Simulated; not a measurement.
TaN: geometry relaxation (part 1 of 2)

- system: TaN (slab, 12 atoms in the cell)
- method: DFT PBEsol, scalar-relativistic, plane waves, PAW, no spin polarisation

The structure derives from an entry of the Crystallography Open Database. The input holds or restrains some coordinates. It belongs to a series of runs on one base structure; here: clean slab, lower half held.

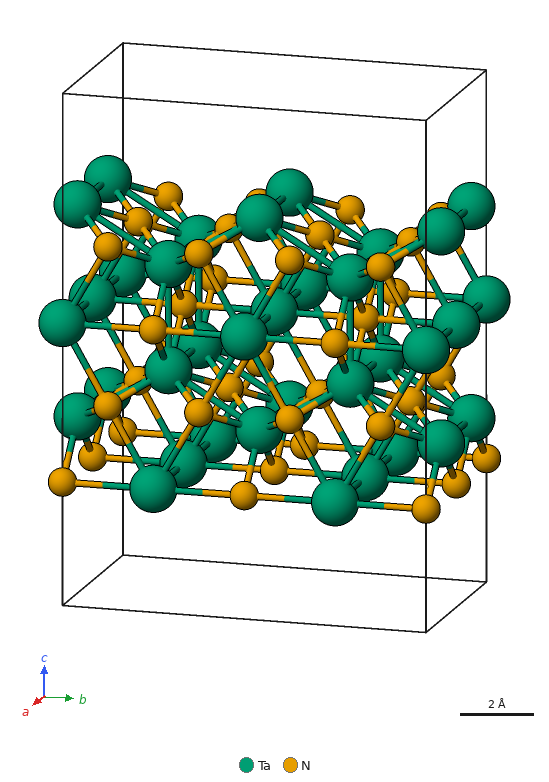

The starting structure (ball-and-stick view of the 2 × 2 repeat of the cell, with the vacuum cut short, seen slightly off an axis). An atom can appear more than once, as a periodic image.

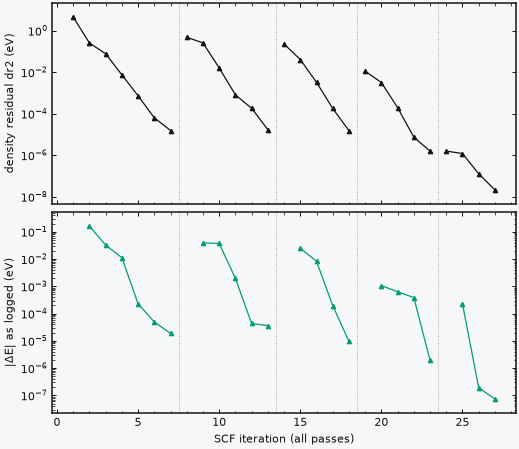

Convergence of the self-consistent field: density residual dr2 and size of the energy change against the SCF iteration. The dotted lines part the SCF passes of the relaxation: geometry steps, rejected trials and re-solves on a re-selected basis. The 5 passes take 4 to 7 iterations each, 27 in all.

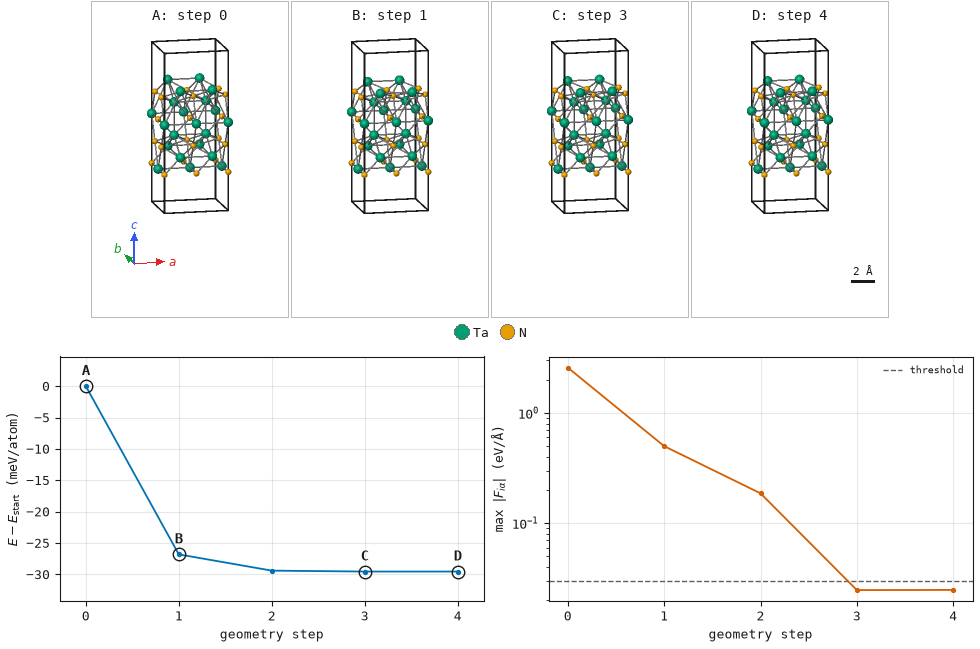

Frames of the restrained relaxation (ball-and-stick view of the 2 × 1 repeat of the cell, with the vacuum cut short, seen slightly off an axis) above the curves, on which the letters mark them (the first geometry is step 0 here and step 1 in the log).

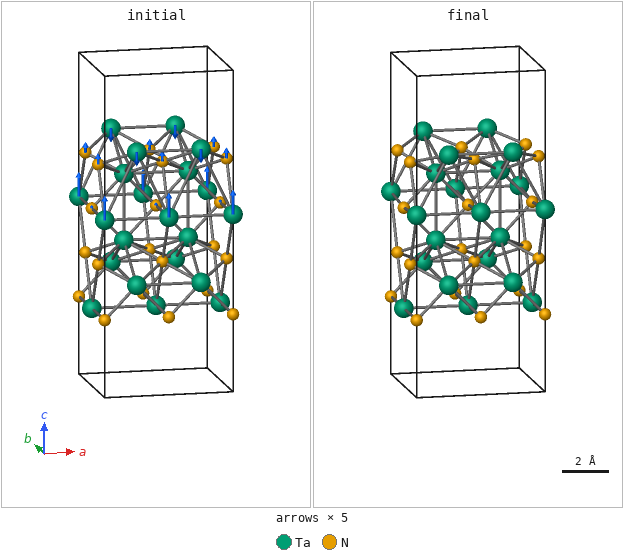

Before (left) and after (right) the restrained relaxation, at one scale (ball-and-stick view of the 2 × 1 repeat of the cell, with the vacuum cut short, seen slightly off an axis). The blue arrows give the displacements, magnified 5 times. The energy falls by 29.5 meV per atom in 4 geometry steps. The largest force component left free by the constraints goes from 2.6 to 0.025 eV/Å. The atom that moves furthest is Ta7 (0.22 Å). By element the largest moves are Ta 0.22 Å, N 0.10 Å. The cell stays as it was. Distances before and after: Ta7–Ta12 3.337 → 3.025 Å, N4–Ta7 2.603 → 2.798 Å, Ta7–N10 2.603 → 2.502 Å, Ta9–Ta12 3.005 → 2.936 Å. Among the angles that change: Ta7–N8–Ta7 180.0° → 171.5°, Ta9–N11–Ta12 180.0° → 171.7°, Ta7–N11–Ta12 90.0° → 83.1°. (Atoms are counted from 1 in the order of the input.)

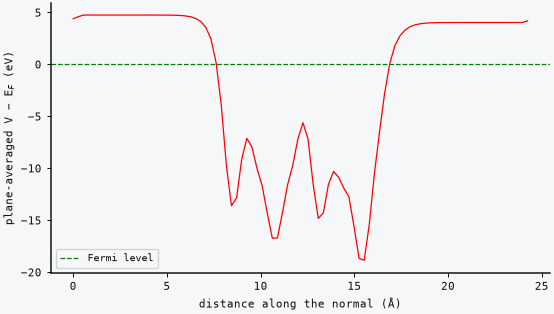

Plane average of the electrostatic potential energy of an electron across the cell, from the Fermi level. The vacuum level lies 4.02 eV above the Fermi level on the upper side and 4.74 eV on the lower.

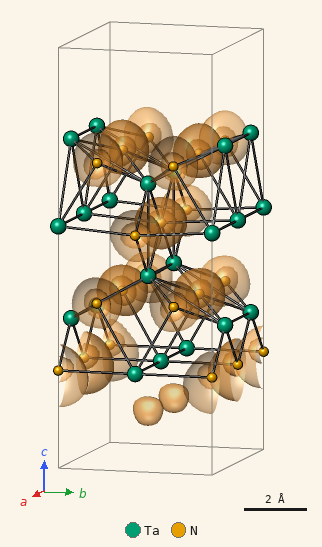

Isosurface of the electron localisation function at 0.7 (orange), seen slightly off an axis. Only the valence region is drawn (cores and ρ < 0.01 e/Å³ removed). Sticks mark near contacts. Values along some short contacts: Ta–N (2.03 Å): the ELF peaks at about 0.80 in the valence shell of N, 0.6 Å from its nucleus, and drops to about 0.25 between the two atoms; no shared pair; the contact is polar. Ta–Ta (2.90 Å): the ELF is about 0.15 at the midpoint; no localised pair between them. In a PAW calculation such maps are meaningful between the atoms, not at the nuclei.

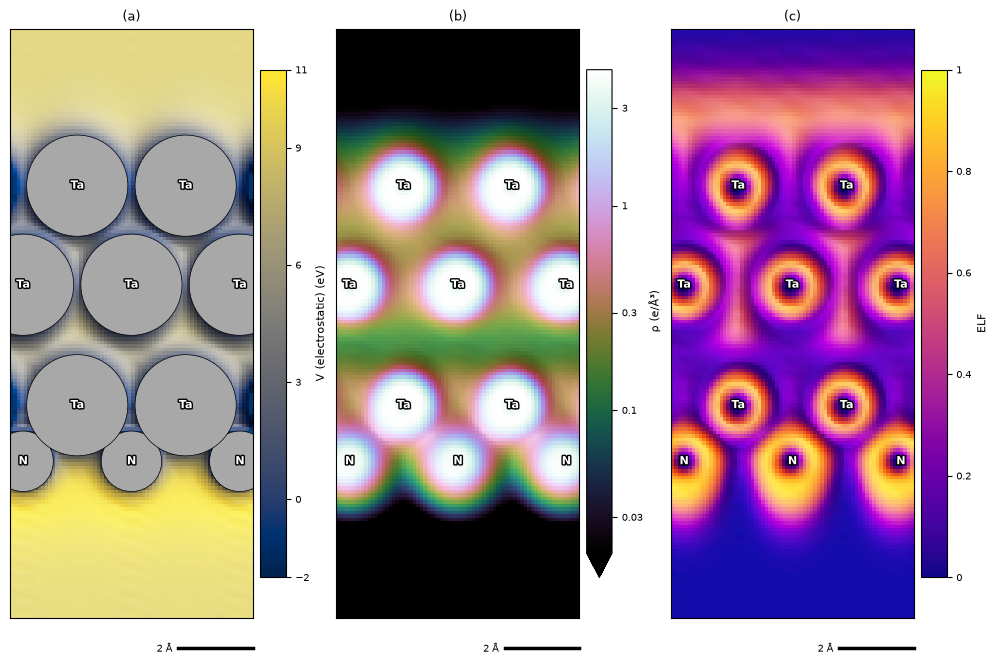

(a) electrostatic potential (local pseudopotential plus Hartree) felt by an electron; (b) valence electron density; (c) electron localisation function on the (010) plane of the calculation cell, a cut from vacuum to vacuum. Grey discs, where drawn, cover atomic cores. Ta–Ta (2.90 Å): ρ is about 0.3 e/Å³ halfway; the ELF is about 0.15 at the midpoint; no localised pair between them. Ta–N (2.09 Å): ρ is about 0.82 e/Å³ halfway; the ELF is about 0.35 at the midpoint. Ta–Ta (3.02 Å): ρ is about 0.27 e/Å³ halfway; the ELF is about 0.30 at the midpoint (no localised pair between them). The density dies away to nearly zero in the vacuum. The strong features right at Ta lie inside the PAW spheres (semicore, d or f shells) and say nothing about bonding.

These pictures come from the run below.

Input file:
```yaml
crystal:
  lattice:
    - [2.9035873944, 0.0, 0.0]
    - [0.0, 5.205089413, 0.0]
    - [0.0, 0.0, 24.5128994344]
  atoms:
    - { symbol: Ta, position: [0.0, 0.5, 0.3467562058] }
    - { symbol: "N", position: [0.0, 0.0, 0.3467562058] }
    - { symbol: Ta, position: [0.5, 0.0, 0.4080537235] }
    - { symbol: "N", position: [0.0, 0.25, 0.4387024823] }
    - { symbol: "N", position: [0.0, 0.75, 0.4387024823] }
    - { symbol: Ta, position: [0.5, 0.5, 0.4693512412] }
    - { symbol: Ta, position: [0.0, 0.0, 0.5306487588] }
    - { symbol: "N", position: [0.0, 0.5, 0.5306487588] }
    - { symbol: Ta, position: [0.5, 0.5, 0.5919462765] }
    - { symbol: "N", position: [0.0, 0.75, 0.6225950354] }
    - { symbol: "N", position: [0.0, 0.25, 0.6225950354] }
    - { symbol: Ta, position: [0.5, 0.0, 0.6532437942] }
basis:
  ecutwfc: 420
kpoints:
  mp_grid: { grid: [10, 6, 1] }
hamiltonian:
  xc: pbesol
scf:
  occupations: { method: gaussian, width: 0.1 }
output:
  forces: true
  eigenvalues: true
  write_density: true
  write_potential: true
  elf: true
  volumetric_format: npy
relax:
  adjacent_minimum: "off"
  f_tol: 0.03
  max_steps: 70
  constraints: [{ sites: [0, 1, 2, 3, 4, 5] }]
efield:
  axis: 3
  dipole_correction: true
  ramp_width: 0.04
```

Command:
```bash
dft run input.yaml --threads 2 --pin off --max-ram 5120MiB --backend cpu --events-out ev --progress --plain --runs-dir out
```

Output:
```
Engine: dft, x86_64-unknown-linux-gnu
Pseudopotentials: kind: paw
Pseudopotential: Ta, paw, valence charge 13, recommended cutoff 420 eV (normal), Ta.paw
Pseudopotential: N, paw, valence charge 5, recommended cutoff 420 eV (normal), N.paw
Functional definition: PBEsol
  exchange = pbesol_x
  correlation = pbesol_c
Crystal: 12 atoms, lattice volume = 370.474 Å³
Basis set: ecut = 420 eV, 7169 PW (Γ), exchange–correlation on 40×72×360 points (8 copies of the dense FFT grid, shifted against one another)
Bands: 66, of which v1, the nominal top of the filled ones, is band 54 counted from 1 (53 counted from 0)
Symmetry: 4 space group operations
Space group: Pmm2 (ITA 25), of the structure as read, at distance tolerance 7.2e-5 Å
k-points: 24 of 60
Non-local potential: Ta, projectors of the file, l = 0: 3, l = 1: 2, l = 2: 2, l = 3: 1
Non-local potential: N, projectors of the file, l = 0: 2, l = 1: 2, l = 2: 1
PAW form: soft (Blöchl's): semilocal exchange-correlation on the pseudo side does not see the compensation charge
PAW frozen core: Ta, regenerated for the run's functional, and the local potential with it (the file was generated under x = pbe(κ = 0.804, μ = 0.2195149727645171), c = pbe(β = 0.06672455060314922))
PAW frozen core: N, regenerated for the run's functional, and the local potential with it (the file was generated under x = pbe(κ = 0.804, μ = 0.2195149727645171), c = pbe(β = 0.06672455060314922))
PAW one-centre angular grid: Ta, 590 points (default); XC on 64 Gauss nodes
PAW one-centre angular grid: N, 110 points (default); XC on 64 Gauss nodes
Initial density: superposition of atomic densities (neutral atoms: chi_scale 0, normalization atom), corrected by the library's trained network
Initial wavefunctions: pseudopotential atomic-orbital guess
Functional: x = pbesol(κ = 0.804, μ = 0.12345679012345678), c = pbesol(β = 0.046)
SCF iter   1: F=—  HF=-61114.749765 eV  |F-HF|=—  |Δ(HF+E_count)|=         —  Δρ=1.13e-2  dr2=4.50e0  ethr=1.77e-3  p=0.032 e·Å  D=1.58e-2 V/Å  ΔV_dip=-0.39 eV  dr2_dipole=5.14e-1  V_vac-E_F(+/−)=4.70/5.09 eV  ⟨swp⟩=9.0  Hψ=8175  notcnv=0
efield: sawtooth ramp at fractional position 0.9800 (placed from the atoms, in the widest stretch of the axis that holds none; the zero of the levels goes with the place), width 0.0400; the density the first Hamiltonian is built on has a dipole p = 0.032 e·Å; the dipole correction subtracts the counter field D = 1.58e-2 V/Å, which shifts the + side's vacuum level by -0.39 eV against the − side's; the planar-averaged density in the ramp window peaks in size at 3.6e-5 e/Å³
preconditioner: auto → LDOS  [metal: Δε(μ)=0.018 eV  Ē_g=8.319 eV  σ=0.100 eV  W_gap=0.10  n_scr=52 (ndim 8)  ℏωp=14.9 eV  f_vac=0.555  D(μ)=5.97/eV (n_scr^D=30)  β→1.0]
SCF iter   2: F=—  HF=-61114.590682 eV  |F-HF|=—  |Δ(HF+E_count)|=   1.59e-1  Δρ=7.01e-3  dr2=2.53e-1  ethr=1.77e-3  p=0.031 e·Å  D=1.51e-2 V/Å  ΔV_dip=-0.37 eV  dr2_dipole=1.56e-2  V_vac-E_F(+/−)=4.41/4.78 eV  ⟨swp⟩=2.8  Hψ=2551  notcnv=0  defer=97
SCF iter   3: F=—  HF=-61114.558188 eV  |F-HF|=—  |Δ(HF+E_count)|=   3.25e-2  Δρ=3.59e-3  dr2=7.67e-2  ethr=2.34e-4  p=0.024 e·Å  D=1.17e-2 V/Å  ΔV_dip=-0.29 eV  dr2_dipole=2.73e-6  V_vac-E_F(+/−)=4.49/4.77 eV  ⟨swp⟩=2.5  Hψ=2723  notcnv=0  defer=98
SCF iter   4: F=—  HF=-61114.546976 eV  |F-HF|=—  |Δ(HF+E_count)|=   1.12e-2  Δρ=8.60e-4  dr2=7.42e-3  ethr=7.10e-5  p=0.022 e·Å  D=1.07e-2 V/Å  ΔV_dip=-0.26 eV  dr2_dipole=2.83e-4  V_vac-E_F(+/−)=4.48/4.75 eV  ⟨swp⟩=2.0  Hψ=2240  notcnv=0  defer=95
SCF iter   5: F=—  HF=-61114.546748 eV  |F-HF|=—  |Δ(HF+E_count)|=   2.28e-4  Δρ=2.98e-4  dr2=7.22e-4  ethr=6.87e-6  p=0.020 e·Å  D=9.82e-3 V/Å  ΔV_dip=-0.24 eV  dr2_dipole=2.71e-5  V_vac-E_F(+/−)=4.48/4.73 eV  ⟨swp⟩=2.1  Hψ=2309  notcnv=0  defer=94
SCF iter   6: F=—  HF=-61114.546797 eV  |F-HF|=—  |Δ(HF+E_count)|=   4.91e-5  Δρ=1.28e-4  dr2=6.30e-5  ethr=6.68e-7  p=0.019 e·Å  D=9.14e-3 V/Å  ΔV_dip=-0.22 eV  dr2_dipole=2.78e-6  V_vac-E_F(+/−)=4.49/4.71 eV  ⟨swp⟩=2.1  Hψ=2256  notcnv=0  defer=94
SCF iter   7: F=-61114.546813 eV  HF=-61114.546816 eV  |F-HF|=2.13e-6  |Δ(HF+E_count)|=   1.86e-5  Δρ=6.08e-5  dr2=1.54e-5  ethr=2.08e-8  p=0.018 e·Å  D=8.83e-3 V/Å  ΔV_dip=-0.22 eV  dr2_dipole=8.70e-7  V_vac-E_F(+/−)=4.49/4.71 eV  ⟨swp⟩=27.6  Hψ=20379  notcnv=0
SCF 1 converged in 7 iterations: F = -61114.546813 eV  dr2 = 1.54e-5
  greatest PAW one-centre occupation: 1.000 electrons in one spin orbital (limit 2), on the Ta atom at site 8 (counted from 0), in its partial waves of l = 0
relax step   1: F+E_penalty+E_count = -61114.54681339 eV  Δ(F+E_penalty+E_count) = +0.000e0 eV  max|allowed force component| = 2.582e0 eV/Å  Δτ_max = 0.0000 Å  (7 SCF iters, dr2 threshold 2.25e-5 eV, accepted)
Initial density: handed on by an earlier stage of this run
Initial wavefunctions: those handed on with the density
iter 1 solved again at ethr=4.87e-4 eV; its pass at ethr=3.10e-3 eV (dr2=5.26e-1 eV) is discarded
SCF iter   1: F=—  HF=-61114.946618 eV  |F-HF|=—  |Δ(HF+E_count)|=         —  Δρ=8.47e-3  dr2=4.77e-1  ethr=4.87e-4  p=0.018 e·Å  D=8.83e-3 V/Å  ΔV_dip=-0.22 eV  dr2_dipole=9.77e-2  V_vac-E_F(+/−)=4.45/4.67 eV  ⟨swp⟩=2.1  Hψ=6302  notcnv=0  defer=119
efield: sawtooth ramp at fractional position 0.9800 (handed on by an earlier solve), width 0.0400; the density the first Hamiltonian is built on has a dipole p = 0.018 e·Å; the dipole correction subtracts the counter field D = 8.83e-3 V/Å, which shifts the + side's vacuum level by -0.22 eV against the − side's; the planar-averaged density in the ramp window peaks in size at 5.4e-6 e/Å³
preconditioner: auto → LDOS  [metal: Δε(μ)=0.026 eV  Ē_g=8.455 eV  σ=0.100 eV  W_gap=0.15  n_scr=52 (ndim 8)  ℏωp=14.9 eV  f_vac=0.560  D(μ)=6.10/eV (n_scr^D=30)  β→1.0]
SCF iter   2: F=—  HF=-61114.907686 eV  |F-HF|=—  |Δ(HF+E_count)|=   3.89e-2  Δρ=4.42e-3  dr2=2.56e-1  ethr=4.42e-4  p=0.057 e·Å  D=2.80e-2 V/Å  ΔV_dip=-0.69 eV  dr2_dipole=2.12e-2  V_vac-E_F(+/−)=4.03/4.71 eV  ⟨swp⟩=3.1  Hψ=2853  notcnv=0  defer=119
SCF iter   3: F=—  HF=-61114.870370 eV  |F-HF|=—  |Δ(HF+E_count)|=   3.73e-2  Δρ=1.25e-3  dr2=1.59e-2  ethr=2.37e-4  p=0.050 e·Å  D=2.46e-2 V/Å  ΔV_dip=-0.60 eV  dr2_dipole=2.07e-3  V_vac-E_F(+/−)=4.12/4.72 eV  ⟨swp⟩=2.3  Hψ=2905  notcnv=0  defer=119
SCF iter   4: F=—  HF=-61114.868423 eV  |F-HF|=—  |Δ(HF+E_count)|=   1.95e-3  Δρ=3.70e-4  dr2=8.05e-4  ethr=1.48e-5  p=0.057 e·Å  D=2.76e-2 V/Å  ΔV_dip=-0.68 eV  dr2_dipole=1.46e-7  V_vac-E_F(+/−)=4.05/4.73 eV  ⟨swp⟩=3.0  Hψ=2690  notcnv=0  defer=119
SCF iter   5: F=—  HF=-61114.868466 eV  |F-HF|=—  |Δ(HF+E_count)|=   4.32e-5  Δρ=1.71e-4  dr2=1.81e-4  ethr=7.45e-7  p=0.058 e·Å  D=2.84e-2 V/Å  ΔV_dip=-0.70 eV  dr2_dipole=4.32e-5  V_vac-E_F(+/−)=4.03/4.73 eV  ⟨swp⟩=2.4  Hψ=2670  notcnv=0  defer=119
SCF iter   6: F=-61114.868492 eV  HF=-61114.868502 eV  |F-HF|=1.03e-5  |Δ(HF+E_count)|=   3.59e-5  Δρ=5.94e-5  dr2=1.70e-5  ethr=9.26e-8  p=0.059 e·Å  D=2.89e-2 V/Å  ΔV_dip=-0.71 eV  dr2_dipole=2.07e-6  V_vac-E_F(+/−)=4.02/4.73 eV  ⟨swp⟩=27.5  Hψ=20231  notcnv=0
SCF 2 converged in 6 iterations: F = -61114.868492 eV  dr2 = 1.70e-5
relax step   2: F+E_penalty+E_count = -61114.86849201 eV  Δ(F+E_penalty+E_count) = -3.217e-1 eV  max|allowed force component| = 5.003e-1 eV/Å  Δτ_max = 0.1962 Å  (6 SCF iters, dr2 threshold 1.00e-4 eV, accepted)
SCF iter   1: F=—  HF=-61114.932630 eV  |F-HF|=—  |Δ(HF+E_count)|=         —  Δρ=5.27e-3  dr2=2.27e-1  ethr=1.54e-3  p=0.059 e·Å  D=2.89e-2 V/Å  ΔV_dip=-0.71 eV  dr2_dipole=3.57e-2  V_vac-E_F(+/−)=4.02/4.73 eV  ⟨swp⟩=4.0  Hψ=3237  notcnv=0  defer=122
efield: sawtooth ramp at fractional position 0.9800 (handed on by an earlier solve), width 0.0400; the density the first Hamiltonian is built on has a dipole p = 0.059 e·Å; the dipole correction subtracts the counter field D = 2.89e-2 V/Å, which shifts the + side's vacuum level by -0.71 eV against the − side's; the planar-averaged density in the ramp window peaks in size at 4.8e-6 e/Å³
preconditioner: auto → LDOS  [metal: Δε(μ)=0.014 eV  Ē_g=8.396 eV  σ=0.100 eV  W_gap=0.08  n_scr=52 (ndim 8)  ℏωp=14.9 eV  f_vac=0.557  D(μ)=6.42/eV (n_scr^D=34)  β→1.0]
SCF iter   2: F=—  HF=-61114.908098 eV  |F-HF|=—  |Δ(HF+E_count)|=   2.45e-2  Δρ=2.70e-3  dr2=4.04e-2  ethr=2.10e-4  p=0.057 e·Å  D=2.80e-2 V/Å  ΔV_dip=-0.69 eV  dr2_dipole=4.69e-4  V_vac-E_F(+/−)=4.05/4.73 eV  ⟨swp⟩=2.5  Hψ=2710  notcnv=0  defer=121
SCF iter   3: F=—  HF=-61114.899782 eV  |F-HF|=—  |Δ(HF+E_count)|=   8.32e-3  Δρ=6.94e-4  dr2=3.24e-3  ethr=3.75e-5  p=0.059 e·Å  D=2.90e-2 V/Å  ΔV_dip=-0.71 eV  dr2_dipole=1.10e-4  V_vac-E_F(+/−)=4.02/4.73 eV  ⟨swp⟩=2.8  Hψ=2249  notcnv=0  defer=121
SCF iter   4: F=—  HF=-61114.899586 eV  |F-HF|=—  |Δ(HF+E_count)|=   1.96e-4  Δρ=1.76e-4  dr2=1.77e-4  ethr=3.00e-6  p=0.059 e·Å  D=2.88e-2 V/Å  ΔV_dip=-0.71 eV  dr2_dipole=7.27e-6  V_vac-E_F(+/−)=4.03/4.73 eV  ⟨swp⟩=3.0  Hψ=2759  notcnv=0  defer=121
SCF iter   5: F=-61114.899572 eV  HF=-61114.899577 eV  |F-HF|=4.81e-6  |Δ(HF+E_count)|=   9.56e-6  Δρ=5.19e-5  dr2=1.52e-5  ethr=1.45e-8  p=0.059 e·Å  D=2.89e-2 V/Å  ΔV_dip=-0.71 eV  dr2_dipole=3.88e-9  V_vac-E_F(+/−)=4.03/4.73 eV  ⟨swp⟩=25.5  Hψ=19816  notcnv=0
SCF 3 converged in 5 iterations: F = -61114.899572 eV  dr2 = 1.52e-5
relax step   3: F+E_penalty+E_count = -61114.89957173 eV  Δ(F+E_penalty+E_count) = -3.108e-2 eV  max|allowed force component| = 1.866e-1 eV/Å  Δτ_max = 0.0761 Å  (5 SCF iters, dr2 threshold 1.56e-5 eV, accepted)
```
